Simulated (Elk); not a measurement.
**Band-structure calculation of ZnSe (part 2 of 2)**

ZnSe (F-43m, 2 atoms in the cell); DFT, TB-mBJ exchange potential with LDA correlation, all-electron APW+lo, Dirac cores, scalar-relativistic bands, no spin polarisation (Elk 11.2.3 (patched build)); R·Gmax 8, 7×7×7 k-mesh. The structure derives from an entry of the Crystallography Open Database. It belongs to a series of runs on one base structure; here: TB-mBJ exchange potential.

Geometry of the input (Å; fractional positions):
```
0.0000  2.8338  2.8338
2.8338  0.0000  2.8338
2.8338  2.8338  0.0000
Zn 0.0000  0.0000  0.0000
Se 0.7500  0.7500  0.7500
```

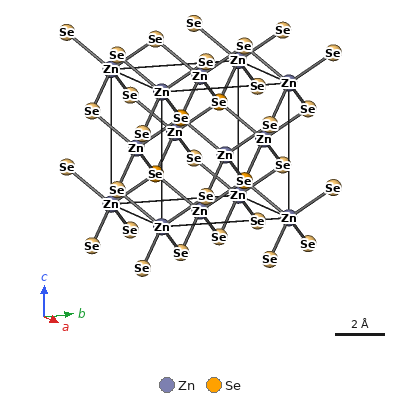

Figure 1. The input geometry (ball-and-stick view of the cell 4 times as large as that of the calculation, set on its symmetry axes, seen slightly off an axis; neighbours outside the cell are drawn fainter).

### INFO.OUT, continued
```
Charges :
 core                        :    30.00000000
 valence                     :    34.00000000
 interstitial                :    1.715665660
 muffin-tins (core leakage)
  species : 1 (Zn)
   atom 1                    :    28.55001467     (  0.1290436213E-03)
  species : 2 (Se)
   atom 1                    :    33.73431967     (  0.7572628042E-04)
 total in muffin-tins        :    62.28433434
 total calculated charge     :    63.99972838
 total charge                :    64.00000000
 error                       :   0.2716220716E-03

Tran-Blaha '09 constant c :    1.480379074

┌─────────────────┐
│ Loop number : 2 │
└─────────────────┘

Energies :
 Fermi                       :    -0.57807700354921
 sum of occupied eigenvalues :     -2641.6772412299
 electron kinetic            :      4443.8314610462
 core electron kinetic       :      3929.5392654719
 Coulomb                     :     -8595.9642781200
 Coulomb potential           :     -6589.9462225481
 nuclear-nuclear             :     -516.44290637760
 electron-nuclear            :     -9577.7786505879
 Hartree                     :      1498.2572788455
 Madelung                    :     -5300.9911668460
 xc potential                :     -495.56247972804
 exchange                    :      0.0000000000000
 correlation                 :      0.0000000000000
 electron entropic           :    -0.22317688875341E-11
 total energy                :     -4152.1328170739

Charges :
 core                        :    30.00000000
 valence                     :    34.00000000
 interstitial                :    1.744823999
 muffin-tins (core leakage)
  species : 1 (Zn)
   atom 1                    :    28.55537691     (  0.1318835325E-03)
  species : 2 (Se)
   atom 1                    :    33.69979909     (  0.7773992516E-04)
 total in muffin-tins        :    62.25517600
 total calculated charge     :    63.99972278
 total charge                :    64.00000000
 error                       :   0.2772204107E-03

Tran-Blaha '09 constant c :    1.476024523

RMS change in Kohn-Sham potential (target) :    8582.179173     (  0.1000000000E-05)
Absolute change in total energy (target)   :    101.7540945     (  0.1000000000E-02)

[... loops left out ...]

┌──────────────────┐
│ Loop number : 85 │
└──────────────────┘

Energies :
 Fermi                       :     0.16915223468493
 sum of occupied eigenvalues :     -2443.2054852787
 electron kinetic            :      4323.3644417613
 core electron kinetic       :      3904.6017099816
 Coulomb                     :     -8389.6570584993
 Coulomb potential           :     -6550.1393936589
 nuclear-nuclear             :     -516.44290637760
 electron-nuclear            :     -9206.3038594010
 Hartree                     :      1333.0897072793
 Madelung                    :     -5114.5873616699
 xc potential                :     -216.43053338115
 exchange                    :      0.0000000000000
 correlation                 :      0.0000000000000
 electron entropic           :    -0.20060464807623E-11
 total energy                :     -4066.2926167380

Charges :
 core                        :    30.00000000
 valence                     :    34.00000000
 interstitial                :    3.874939046
 muffin-tins (core leakage)
  species : 1 (Zn)
   atom 1                    :    28.30477900     (  0.3441571811E-03)
  species : 2 (Se)
   atom 1                    :    31.82028196     (  0.3140890333E-03)
 total in muffin-tins        :    60.12506095
 total calculated charge     :    63.99926675
 total charge                :    64.00000000
 error                       :   0.7332451941E-03

Tran-Blaha '09 constant c :    1.271085021

RMS change in Kohn-Sham potential (target) :   0.1542401447E-06 (  0.1000000000E-05)
Absolute change in total energy (target)   :   0.1855369192E-09 (  0.1000000000E-02)

Convergence targets achieved

┌──────────────────┐
│ Loop number : 86 │
└──────────────────┘

Energies :
 Fermi                       :     0.16915223468626
 sum of occupied eigenvalues :     -2443.2054852785
 electron kinetic            :      4323.3644417615
 core electron kinetic       :      3904.6017099821
 Coulomb                     :     -8389.6570584992
 Coulomb potential           :     -6550.1393936593
 nuclear-nuclear             :     -516.44290637760
 electron-nuclear            :     -9206.3038594004
 Hartree                     :      1333.0897072788
 Madelung                    :     -5114.5873616696
 xc potential                :     -216.43053338071
 exchange                    :      0.0000000000000
 correlation                 :      0.0000000000000
 electron entropic           :    -0.20060464807623E-11
 total energy                :     -4066.2926167377

Charges :
 core                        :    30.00000000
 valence                     :    34.00000000
 interstitial                :    3.874939046
 muffin-tins (core leakage)
  species : 1 (Zn)
   atom 1                    :    28.30477900     (  0.3441571810E-03)
  species : 2 (Se)
   atom 1                    :    31.82028196     (  0.3140890319E-03)
 total in muffin-tins        :    60.12506095
 total calculated charge     :    63.99926675
 total charge                :    64.00000000
 error                       :   0.7332451927E-03

Tran-Blaha '09 constant c :    1.271085021

┌──────────────────────────────┐
│ Self-consistent loop stopped │
└──────────────────────────────┘

Warning : core states of species 1 leak from the muffin-tin :   0.3441571810E-03

Warning : core states of species 2 leak from the muffin-tin :   0.3140890319E-03

Wrote STATE.OUT
```

### File EVALCORE.OUT
```
Species :    1 (Zn), atom :    1
 n =  1, l =  0, k =  1 :   -350.5795068
 n =  2, l =  0, k =  1 :   -42.44096927
 n =  2, l =  1, k =  1 :   -37.23946479
 n =  2, l =  1, k =  2 :   -36.36075088
 n =  3, l =  0, k =  1 :   -4.522645653

Species :    2 (Se), atom :    1
 n =  1, l =  0, k =  1 :   -460.0635609
 n =  2, l =  0, k =  1 :   -58.86806427
 n =  2, l =  1, k =  1 :   -52.66210465
 n =  2, l =  1, k =  2 :   -51.12492888
 n =  3, l =  0, k =  1 :   -7.576368933
 n =  3, l =  1, k =  1 :   -5.446906553
 n =  3, l =  1, k =  2 :   -5.234520672
```

### File LINENGY.OUT
```
Species : 1 (Zn), atom : 1
 APW functions :
  l = 0, energy derivative = 0 :   0.1500000000
  l = 1, energy derivative = 0 :   0.1500000000
  l = 2, energy derivative = 0 :   0.1500000000
  l = 3, energy derivative = 0 :   0.1500000000
  l = 4, energy derivative = 0 :   0.1500000000
  l = 5, energy derivative = 0 :   0.1500000000
  l = 6, energy derivative = 0 :   0.1500000000
  l = 7, energy derivative = 0 :   0.1500000000
  l = 8, energy derivative = 0 :   0.1500000000
  l = 9, energy derivative = 0 :   0.1500000000
  l = 10, energy derivative = 0 :   0.1500000000
 local-orbital functions :
  l.o. = 1, l = 0, energy derivative = 0 :   0.1500000000
  l.o. = 1, l = 0, energy derivative = 1 :   0.1500000000
  l.o. = 2, l = 1, energy derivative = 0 :   0.1500000000
  l.o. = 2, l = 1, energy derivative = 1 :   0.1500000000
  l.o. = 3, l = 2, energy derivative = 0 :   0.1500000000
  l.o. = 3, l = 2, energy derivative = 1 :   0.1500000000
  l.o. = 4, l = 1, energy derivative = 0 :   0.1500000000
  l.o. = 4, l = 1, energy derivative = 0 :   -2.799859863
  l.o. = 5, l = 2, energy derivative = 0 :   0.1500000000
  l.o. = 5, l = 2, energy derivative = 0 :  -0.5288902683E-01
  l.o. = 6, l = 2, energy derivative = 0 :   0.1500000000
  l.o. = 6, l = 2, energy derivative = 1 :   0.1500000000
  l.o. = 6, l = 2, energy derivative = 2 :   0.1500000000

Species : 2 (Se), atom : 1
 APW functions :
  l = 0, energy derivative = 0 :   0.1500000000
  l = 1, energy derivative = 0 :   0.1500000000
  l = 2, energy derivative = 0 :   0.1500000000
  l = 3, energy derivative = 0 :   0.1500000000
  l = 4, energy derivative = 0 :   0.1500000000
  l = 5, energy derivative = 0 :   0.1500000000
  l = 6, energy derivative = 0 :   0.1500000000
  l = 7, energy derivative = 0 :   0.1500000000
  l = 8, energy derivative = 0 :   0.1500000000
  l = 9, energy derivative = 0 :   0.1500000000
  l = 10, energy derivative = 0 :   0.1500000000
 local-orbital functions :
  l.o. = 1, l = 0, energy derivative = 0 :   0.1500000000
  l.o. = 1, l = 0, energy derivative = 1 :   0.1500000000
  l.o. = 2, l = 1, energy derivative = 0 :   0.1500000000
  l.o. = 2, l = 1, energy derivative = 1 :   0.1500000000
  l.o. = 3, l = 2, energy derivative = 0 :   0.1500000000
  l.o. = 3, l = 2, energy derivative = 1 :   0.1500000000
  l.o. = 4, l = 2, energy derivative = 0 :   0.1500000000
  l.o. = 4, l = 2, energy derivative = 0 :   -1.584506695
  l.o. = 5, l = 0, energy derivative = 0 :   0.1500000000
  l.o. = 5, l = 0, energy derivative = 0 :   0.4027673161E-01
  l.o. = 6, l = 2, energy derivative = 0 :   0.1500000000
  l.o. = 6, l = 2, energy derivative = 1 :   0.1500000000
  l.o. = 6, l = 2, energy derivative = 2 :   0.1500000000
```

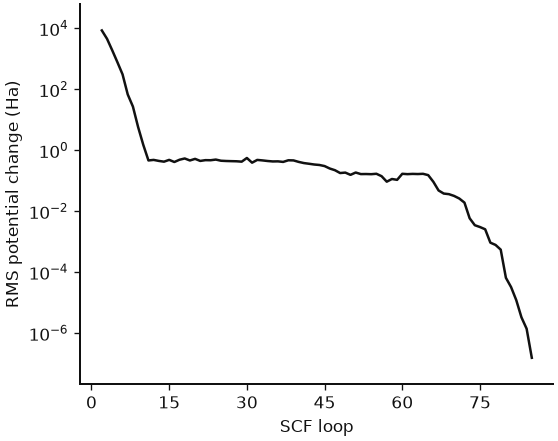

Figure 2. Convergence of the self-consistent field: RMS potential change against the SCF loop. The residual lingers near 0.4 from about step 11 to 56 before it falls again.

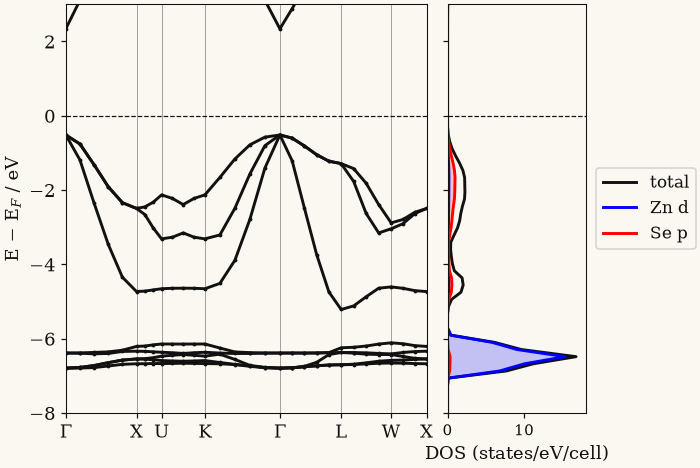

Figure 3. Band structure along Γ–X–U–K–Γ–L–W–X and density of states (resolved by atom and angular momentum inside the muffin-tin spheres), with energies from the Fermi level.

Timing: the Elk run behind this (2 atoms in its input) needed 2.8 min of wall time on one thread (processor not recorded).
